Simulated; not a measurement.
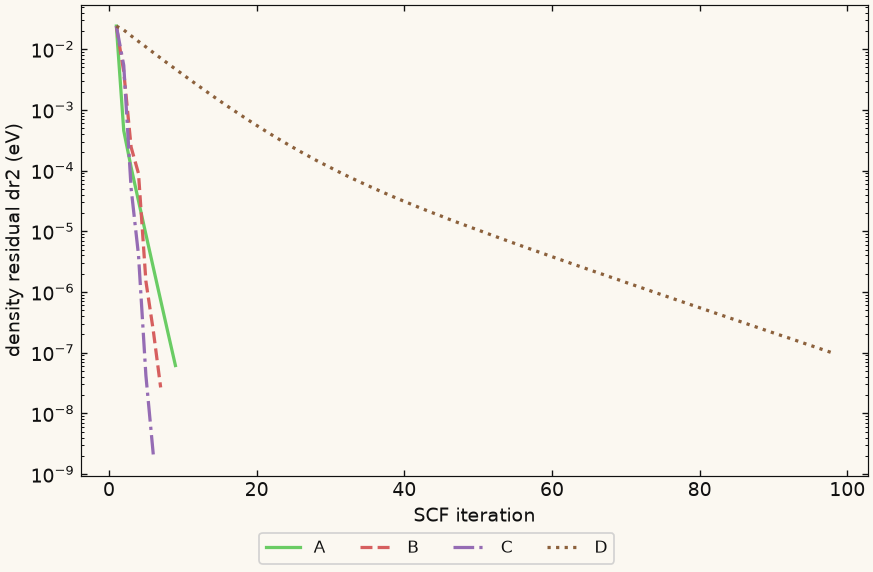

Several SCF runs on one cell, each with SCF settings of its own.
- system: Sc (Fm-3m, 1 atom in the cell)
- method: unnamed code, DFT, r2SCAN, PAW, plane waves, scalar-relativistic; cutoff 500 eV, 10×10×10 k-mesh, Fermi–Dirac smearing of 0.1 eV
All start from atomic densities corrected by a trained network.

A: linear mixing, beta 0.5, no preconditioner
B: Broyden, beta 0.3, preconditioner resta (dropped by the program for a metal)
C: default SCF settings
D: linear mixing, beta 0.05, no preconditioner

How did each run end?

Answer. Run C converged in 6 iterations. Run B converged in 7 iterations. Run A converged in 9 iterations. Run D converged in 98 iterations.

The converged runs agree in energy within 1 meV per atom.

Timing: 4 timed runs behind this needed 1.2 to 7 s of wall time each, on 2 threads of Arm Neoverse V1. The hosts were shared, so the times are rough. The program was a development build.
